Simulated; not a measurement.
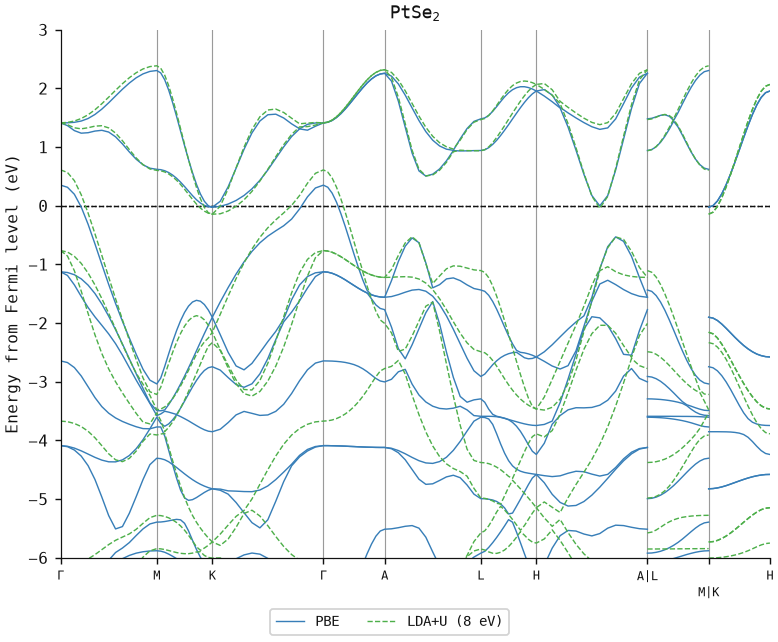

Band structures of CdI2-type PtSe2, space group P-3m1, 3 atoms in the cell (a = 3.724 Å, c = 5.062 Å (hexagonal axes)), by two methods on the same cell. Each is counted from its own Fermi level.

> What changes from one method to the other?

Both give a metal. Levels within 1 eV of the Fermi level in either run differ by 0.12 eV on average and by 0.36 eV at most (at Γ). Filled levels 1 to 5 eV under it lie 0.70 eV deeper on average in LDA+U (8 eV) than in PBE.

Settings. PBE: built-in PAW, no spin polarisation, no spin-orbit coupling, 8×8×5 k mesh, 420 eV cutoff, Fermi-Dirac smearing of 0.05 eV. LDA+U (8 eV): Pt d U = 8 eV, built-in PAW, no spin polarisation, no spin-orbit coupling, 8×8×5 k mesh, 420 eV cutoff, Fermi-Dirac smearing of 0.05 eV.

The cell is at 7 GPa in PBE and 0 GPa in LDA+U (8 eV). Spin-orbit coupling is left out, which matters for Pt and Se. PBE: the bands overlap only a little at an even electron count, and semilocal functionals can close small gaps, so the real material need not be a metal. LDA+U (8 eV): the PAW data sets were made with another functional.

Wall time of the runs with 3 atoms in the input: PBE band structure, 2.7 s on 2 threads of Intel Xeon 6975P-C (Granite Rapids); LDA+U band structure, 7.5 s on 2 threads of Arm Neoverse V1. This isn't a like-for-like benchmark. The hosts were shared with other jobs. The program was a development build.
